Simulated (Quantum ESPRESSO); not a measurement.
**Run report: TaN, single-point calculation (part 2 of 2)**

TaN (2 atoms in the cell); Kohn-Sham DFT of a periodic cell, PBEsol, PseudoDojo 0.4.1 SR PBEsol standard, no spin polarisation (Quantum ESPRESSO 7.5); cutoff 1142.88 eV, 10×10×9 k-mesh, fermi-dirac of 0.05 eV. The structure derives from an entry of the Crystallography Open Database. The volume is scaled by 0.94.

Geometry of the input (Å; fractional positions):
```
2.8780  0.0000  0.0000
-1.4390  2.4924  0.0000
0.0000  0.0000  2.8241
Ta 0.0000  0.0000  0.5000
N  0.6667  0.3333  0.0000
```

**The program's output, continued**
```
   -46.8494 -14.2719 -13.2965 -12.9627   5.7896  12.7686  16.4226  16.4942
    19.7668  22.6739  24.6399  25.5680  26.4782  31.2452  33.6581

          k = 0.0000 0.3464 0.0000 (  1778 PWs)   bands (ev):

   -46.8820 -13.8415 -13.1601 -13.1407   4.7699  13.6479  16.5287  17.5833
    18.0942  23.7959  24.9428  25.9526  26.8376  27.8870  35.1626

          k = 0.0000 0.3464 0.1132 (  1767 PWs)   bands (ev):

   -46.8744 -13.8214 -13.2717 -13.1464   4.8898  13.7139  16.1031  17.3777
    18.5583  23.9673  24.3338  26.1618  26.8080  28.8058  34.7605

          k = 0.0000 0.3464 0.2265 (  1771 PWs)   bands (ev):

   -46.8552 -13.7753 -13.5867 -13.1114   5.1610  13.6997  15.6858  16.8519
    19.3224  23.9039  23.9491  26.1649  27.6912  29.8613  34.4142

          k = 0.0000 0.3464 0.3397 (  1783 PWs)   bands (ev):

   -46.8333 -13.9532 -13.6953 -13.0712   5.4120  13.4955  15.6725  16.2658
    19.7278  24.0533  24.3238  26.3412  27.9052  30.9460  34.8085

          k = 0.0000 0.3464 0.4529 (  1781 PWs)   bands (ev):

   -46.8190 -14.1673 -13.6584 -13.0447   5.5417  13.3768  15.6970  15.8968
    19.7526  24.3212  24.9912  26.5870  27.7098  32.3683  34.6305

          k = 0.0000 0.4619 0.0000 (  1788 PWs)   bands (ev):

   -46.8564 -14.1465 -13.2311 -13.0941   5.4335  12.9299  15.9993  17.8075
    17.9245  24.6865  24.9229  26.7023  26.8957  28.8020  34.7952

          k = 0.0000 0.4619 0.1132 (  1777 PWs)   bands (ev):

   -46.8490 -14.1224 -13.2206 -13.2167   5.4612  12.9432  15.7813  17.5483
    18.4107  24.7450  24.8433  26.4874  27.0623  29.6894  34.6418

          k = 0.0000 0.4619 0.2265 (  1778 PWs)   bands (ev):

   -46.8300 -14.0610 -13.5304 -13.1800   5.4798  12.9673  15.6829  16.7251
    19.4626  24.2304  25.2429  26.6915  27.8189  30.8911  34.4426

          k = 0.0000 0.4619 0.3397 (  1782 PWs)   bands (ev):

   -46.8084 -13.9917 -13.8644 -13.1378   5.4177  13.1567  15.5668  15.9370
    20.2317  24.5530  25.7559  27.1313  28.4148  31.7215  34.6478

          k = 0.0000 0.4619 0.4529 (  1779 PWs)   bands (ev):

   -46.7943 -14.0808 -13.9388 -13.1100   5.3352  13.5235  15.1995  15.4801
    20.5415  25.4861  26.1616  27.4715  28.6266  32.5037  34.6113

          k = 0.0000-0.5774 0.0000 (  1774 PWs)   bands (ev):

   -46.8466 -14.2595 -13.2580 -13.0762   5.7004  12.6781  15.8108  17.5852
    18.0392  24.5922  25.7354  26.8811  27.1064  29.3160  33.3572

          k = 0.0000-0.5774 0.1132 (  1780 PWs)   bands (ev):

   -46.8392 -14.2342 -13.2433 -13.2009   5.6869  12.6665  15.6577  17.5939
    18.2779  25.0487  25.0591  27.0322  27.2655  30.0272  33.4408

          k = 0.0000-0.5774 0.2265 (  1784 PWs)   bands (ev):

   -46.8204 -14.1693 -13.5065 -13.2059   5.5972  12.6954  15.6634  16.6675
    19.5456  24.2661  25.9637  27.3009  27.7366  31.2862  33.5697

          k = 0.0000-0.5774 0.3397 (  1776 PWs)   bands (ev):

   -46.7989 -14.0941 -13.8382 -13.1630   5.4128  12.9826  15.5283  15.8165
    20.5881  24.5889  26.7327  27.6162  28.4107  32.0156  34.0246

          k = 0.0000-0.5774 0.4529 (  1770 PWs)   bands (ev):

   -46.7848 -14.0484 -14.0422 -13.1348   5.2553  13.4993  15.0286  15.3329
    21.0686  25.7123  27.1425  27.9165  28.9324  32.2787  34.2864

          k = 0.1000 0.1732 0.0000 (  1760 PWs)   bands (ev):

   -46.9212 -13.3315 -13.2118 -13.0585   3.8066  15.0638  16.9176  17.4925
    17.6098  24.0174  25.2603  25.3980  25.9668  26.4933  34.6942

          k = 0.1000 0.1732 0.1132 (  1762 PWs)   bands (ev):

   -46.9135 -13.3685 -13.2998 -13.0457   4.0362  15.2321  16.2125  16.9942
    18.6088  23.4910  24.1685  25.8284  26.6223  27.0832  34.4531

          k = 0.1000 0.1732 0.2265 (  1763 PWs)   bands (ev):

   -46.8939 -13.7015 -13.2693 -13.0131   4.6273  14.7071  15.7150  16.9522
    19.6447  22.5216  23.5301  26.0187  27.1165  27.7968  34.5209

          k = 0.1000 0.1732 0.3397 (  1778 PWs)   bands (ev):

   -46.8716 -14.0686 -13.2243 -12.9757   5.3392  13.3891  16.1857  16.8712
    20.0426  22.2483  23.9653  25.4038  26.7529  28.9974  34.8302

          k = 0.1000 0.1732 0.4529 (  1787 PWs)   bands (ev):

   -46.8570 -14.2977 -13.1944 -12.9512   5.8513  12.5711  16.3582  16.9285
    19.9027  22.3421  24.6635  25.1923  26.1846  30.8334  33.3399

          k = 0.1000 0.2887 0.0000 (  1780 PWs)   bands (ev):

   -46.8928 -13.6757 -13.1639 -13.1604   4.5038  14.0691  16.7940  17.2126
    18.2389  23.3316  24.7204  25.9351  27.1493  27.5245  34.9895

          k = 0.1000 0.2887 0.1132 (  1778 PWs)   bands (ev):

   -46.8852 -13.6583 -13.2928 -13.1500   4.6566  14.2265  16.0489  17.2041
    18.7191  23.1232  24.5680  26.2020  26.8768  28.4225  34.5117

          k = 0.1000 0.2887 0.2265 (  1776 PWs)   bands (ev):

   -46.8660 -13.6628 -13.5669 -13.1148   5.0230  14.3390  15.2580  16.8906
    19.4582  22.8537  24.4431  26.1005  27.5355  29.3728  34.2214

          k = 0.1000 0.2887 0.3397 (  1774 PWs)   bands (ev):

   -46.8439 -13.9846 -13.5420 -13.0743   5.4060  13.7222  15.3741  16.5979
    19.7033  23.2627  24.7027  25.7959  27.6443  30.5173  34.7814

          k = 0.1000 0.2887 0.4529 (  1781 PWs)   bands (ev):

   -46.8295 -14.2037 -13.5066 -13.0477   5.6376  13.2881  15.3649  16.6655
    19.5311  23.7441  24.8839  26.1394  27.3347  32.0825  34.3786

          k = 0.1000 0.4041 0.0000 (  1775 PWs)   bands (ev):

   -46.8643 -14.0018 -13.2685 -13.1086   5.2377  13.2744  16.1989  17.1897
    18.6553  23.6106  24.2109  26.5843  27.5565  28.9356  35.4749

          k = 0.1000 0.4041 0.1132 (  1775 PWs)   bands (ev):

   -46.8568 -13.9794 -13.2544 -13.2357   5.2937  13.3775  15.7857  17.1420
    18.9257  23.3791  24.9195  26.3261  27.3968  29.7101  34.9989

          k = 0.1000 0.4041 0.2265 (  1772 PWs)   bands (ev):

   -46.8378 -13.9230 -13.5488 -13.2157   5.3928  13.4920  15.4032  16.6216
    19.5791  23.6168  25.2431  26.3491  27.8424  30.6936  34.4531

          k = 0.1000 0.4041 0.3397 (  1777 PWs)   bands (ev):

   -46.8161 -13.9099 -13.8347 -13.1722   5.4341  13.5230  15.0632  16.3296
    19.9726  24.4289  25.3530  26.6961  28.3027  31.5241  34.6376

          k = 0.1000 0.4041 0.4529 (  1777 PWs)   bands (ev):

   -46.8019 -14.1078 -13.8055 -13.1436   5.4229  13.6638  14.5655  16.4054
    19.9931  25.2970  25.5847  27.0996  28.3725  32.5854  34.8726

          k = 0.1000 0.5196 0.0000 (  1784 PWs)   bands (ev):

   -46.8466 -14.1958 -13.3323 -13.0763   5.7202  12.8482  15.8672  16.9502
    18.7829  23.9111  24.8533  26.3654  27.7028  30.4413  34.0857

          k = 0.1000 0.5196 0.1132 (  1789 PWs)   bands (ev):

   -46.8392 -14.1711 -13.3170 -13.2007   5.7026  12.8986  15.6351  16.9723
    18.9136  24.1150  25.2397  26.3004  27.5929  30.9685  33.9787

          k = 0.1000 0.5196 0.2265 (  1781 PWs)   bands (ev):

   -46.8204 -14.1079 -13.5066 -13.2772   5.6109  12.9742  15.5690  16.3395
    19.7199  24.3719  25.7906  26.6414  27.8885  31.8160  33.7351

          k = 0.1000 0.5196 0.3397 (  1780 PWs)   bands (ev):

   -46.7989 -14.0348 -13.8377 -13.2320   5.4365  13.1697  15.0104  16.1957
    20.4923  24.9107  26.3964  27.2527  28.5642  32.1291  33.8746

          k = 0.1000 0.5196 0.4529 (  1777 PWs)   bands (ev):

   -46.7848 -14.0474 -13.9847 -13.2021   5.2906  13.5965  14.2387  16.2507
    20.8140  25.7706  26.9799  27.7807  28.9750  32.3402  34.1763

          k = 0.2000 0.3464 0.0000 (  1782 PWs)   bands (ev):

   -46.8673 -13.9040 -13.3290 -13.1141   5.1718  13.5037  16.3015  16.8703
    19.0829  22.7648  23.8542  26.6358  28.0502  29.1164  35.5770

          k = 0.2000 0.3464 0.1132 (  1775 PWs)   bands (ev):

   -46.8598 -13.8829 -13.3135 -13.2423   5.2368  13.7315  15.6046  16.9403
    19.3383  22.5431  24.7245  26.5284  27.6763  29.7889  34.9207

          k = 0.2000 0.3464 0.2265 (  1779 PWs)   bands (ev):

   -46.8408 -13.8308 -13.5541 -13.2739   5.3643  14.2365  14.6726  16.5962
    19.7539  23.0234  25.5349  26.3723  27.7613  30.6317  34.2546

          k = 0.2000 0.3464 0.3397 (  1773 PWs)   bands (ev):

   -46.8191 -13.9108 -13.7513 -13.2284   5.4478  14.0496  14.4648  16.4800
    19.8791  24.1778  25.6613  26.3738  28.2029  31.4515  34.5192

          k = 0.2000 0.3464 0.4529 (  1774 PWs)   bands (ev):

   -46.8049 -14.1182 -13.7154 -13.1984   5.4692  13.8442  14.2261  16.8272
    19.6747  25.1823  25.4817  26.9302  28.2771  32.6061  35.1980

          k = 0.2000 0.4619 0.0000 (  1784 PWs)   bands (ev):

   -46.8466 -14.0602 -13.4852 -13.0764   5.7516  13.1814  15.9633  16.3098
    19.8312  23.0215  23.1834  26.1881  28.6778  31.3844  35.3316

          k = 0.2000 0.4619 0.1132 (  1780 PWs)   bands (ev):

   -46.8392 -14.0368 -13.4682 -13.2007   5.7276  13.4064  15.4071  16.3856
    19.8515  22.8412  24.4627  26.2443  28.3189  31.7364  34.7599

          k = 0.2000 0.4619 0.2265 (  1787 PWs)   bands (ev):

   -46.8204 -13.9772 -13.5062 -13.4242   5.6329  13.6854  14.9395  16.0660
    20.1027  23.7090  25.8574  26.5075  27.9781  32.1355  33.8771

          k = 0.2000 0.4619 0.3397 (  1779 PWs)   bands (ev):

   -46.7989 -13.9118 -13.8330 -13.3745   5.4755  13.5199  14.5574  16.3711
    20.3633  25.0869  26.1174  27.2448  28.4506  32.0617  33.7087

          k = 0.2000 0.4619 0.4529 (  1775 PWs)   bands (ev):

   -46.7848 -14.0478 -13.8592 -13.3414   5.3493  13.3422  14.2120  16.9209
    20.3724  25.8585  26.6219  27.8158  28.9549  32.3946  33.8683

          k = 0.2000 0.5774 0.0000 (  1788 PWs)   bands (ev):

   -46.8387 -14.1142 -13.5491 -13.0619   5.9844  13.0939  15.8453  16.0330
    20.0184  22.9367  24.0449  25.0535  28.8868  33.2294  34.2739

          k = 0.2000 0.5774 0.1132 (  1789 PWs)   bands (ev):

   -46.8313 -14.0901 -13.5316 -13.1847   5.9210  13.2912  15.4498  16.0336
    19.9390  23.5828  24.3967  25.4788  28.4835  33.5079  33.9011

          k = 0.2000 0.5774 0.2265 (  1784 PWs)   bands (ev):

   -46.8126 -14.0283 -13.4957 -13.4772   5.7344  13.4452  15.3619  15.5758
    20.2376  24.4909  25.4750  26.5272  27.9183  32.9416  33.9447

          k = 0.2000 0.5774 0.3397 (  1774 PWs)   bands (ev):

   -46.7912 -13.9569 -13.8143 -13.4342   5.4858  13.2440  14.6502  16.3470
    20.6693  25.5977  26.2300  27.4401  28.4225  32.0154  33.9588

          k = 0.2000 0.5774 0.4529 (  1784 PWs)   bands (ev):

   -46.7772 -14.0204 -13.9094 -13.4000   5.3076  13.0410  14.2856  16.9524
    20.8696  26.1311  27.0155  28.1680  29.1880  31.8228  33.7403

          k = 0.3000 0.5196 0.0000 (  1776 PWs)   bands (ev):

   -46.8357 -13.9988 -13.7190 -13.0564   6.0916  13.3319  15.5525  15.8580
    21.0990  22.5503  22.8919  24.6538  29.3983  34.1724  35.3714

          k = 0.3000 0.5196 0.1132 (  1783 PWs)   bands (ev):

   -46.8283 -13.9754 -13.7000 -13.1787   6.0086  13.7063  15.0838  15.7157
    20.7354  23.0167  23.9297  25.0348  29.0162  33.8575  35.1617

          k = 0.3000 0.5196 0.2265 (  1788 PWs)   bands (ev):

   -46.8096 -13.9156 -13.6515 -13.4786   5.7854  13.9398  14.8481  15.4019
    20.6187  24.0494  25.6929  26.0914  28.2884  32.7279  34.8667

          k = 0.3000 0.5196 0.3397 (  1785 PWs)   bands (ev):

   -46.7882 -13.8478 -13.8034 -13.5953   5.5135  13.1879  14.6835  16.3487
    20.7641  25.4583  26.4492  27.6666  28.2357  31.6452  34.2754

          k = 0.3000 0.5196 0.4529 (  1794 PWs)   bands (ev):

   -46.7742 -14.0102 -13.8003 -13.5582   5.3278  12.7119  14.4948  17.2144
    20.8773  26.2963  26.7457  28.4346  29.2167  31.4821  33.8303

     the Fermi energy is    21.3824 ev

!    total energy              =    -151.02932479 Ry
     estimated scf accuracy    <          1.3E-11 Ry
     smearing contrib. (-TS)   =      -0.00002013 Ry
     internal energy E=F+TS    =    -151.02930466 Ry

     The total energy is F=E-TS. E is the sum of the following terms:
     one-electron contribution =      -4.44227433 Ry
     hartree contribution      =      14.73036360 Ry
     xc contribution           =     -35.71492871 Ry
     ewald contribution        =    -125.60246523 Ry

     convergence has been achieved in   9 iterations

     Forces acting on atoms (cartesian axes, Ry/au):

     atom    1 type  1   force =     0.00000000    0.00000000    0.00000000
     atom    2 type  2   force =     0.00000000    0.00000000    0.00000000

     Total force =     0.000000     Total SCF correction =     0.000000

     Computing stress (Cartesian axis) and pressure

          total   stress  (Ry/bohr**3)                   (kbar)     P=      188.31
   0.00122531  -0.00000000   0.00000000          180.25       -0.00        0.00
  -0.00000000   0.00122531   0.00000000           -0.00      180.25        0.00
   0.00000000   0.00000000   0.00138972            0.00        0.00      204.44

=------------------------------------------------------------------------------=
   JOB DONE.
=------------------------------------------------------------------------------=
```

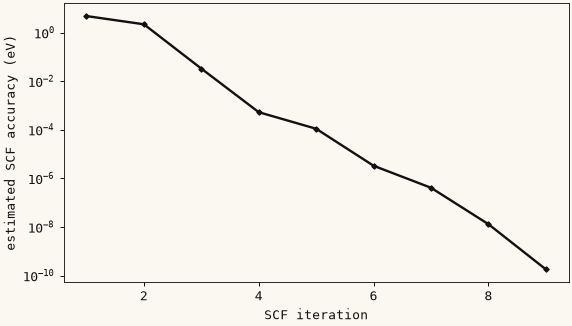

Figure 1. Convergence of the self-consistent field: estimated SCF accuracy against the iteration. The field takes 9 iterations in all.

**Key numbers**

| quantity | value |
| --- | --- |
| outcome | converged |
| space group (tolerance 0.01 Å) | P-6m2 (187) |
| electrons treated | 18 |
| free energy | −2054.8586 eV |
| Fermi energy | 21.382 eV |
| gap on the k-point mesh | none (metallic) |
| pressure | 18.83 GPa |
| largest force (length of the vector) | under 0.001 eV/Å |
| wall time | 14 s |
| peak memory | 0.07 GiB |

**Remarks**

Spin–orbit coupling is left out, which matters for Ta. The cell is under a pressure of 18.8 GPa at this level, so it is not at its equilibrium volume.

Hardware used: one thread of Arm Neoverse V2. The host was shared with other jobs.
